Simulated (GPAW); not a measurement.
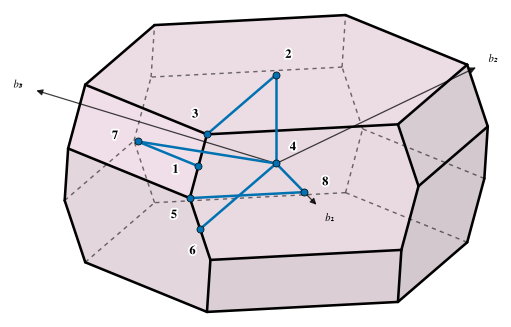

Crystal: CuNi, a cell listed in the Materials Project, as set up for an electronic-structure calculation. The first Brillouin zone of a rhombohedral lattice (hR; extended symbol hR1) is drawn with its special points numbered. The drawing is computed from the coordinates (standard cell, symmetry found to 0.002 Å).

a = 2.478 Å, b = 2.478 Å, c = 12.215 Å, α = 90.00°, β = 90.00°, γ = 120.00°.

Labels and path follow the convention of Hinuma et al. (2017), as computed by seekpath; the arrows show the directions of the reciprocal primitive vectors b₁, b₂, b₃, in which coordinates are given.

**Give the label and coordinates of each numbered point.**

```csv
no.,label,coordinates
1,S₂,"(0.656, 0, 0.344)"
2,T,"(1/2, 1/2, 1/2)"
3,H₂,"(0.813, 0.187, 1/2)"
4,Γ,"(0, 0, 0)"
5,H₀,"(1/2, −0.187, 0.187)"
6,S₀,"(0.344, −0.344, 0)"
7,F,"(1/2, 0, 1/2)"
8,L,"(1/2, 0, 0)"
```

Timing: the PBE single point behind this (2 atoms in its input) took 7.6 min on one thread of Arm Neoverse V1. The host was shared with other jobs.
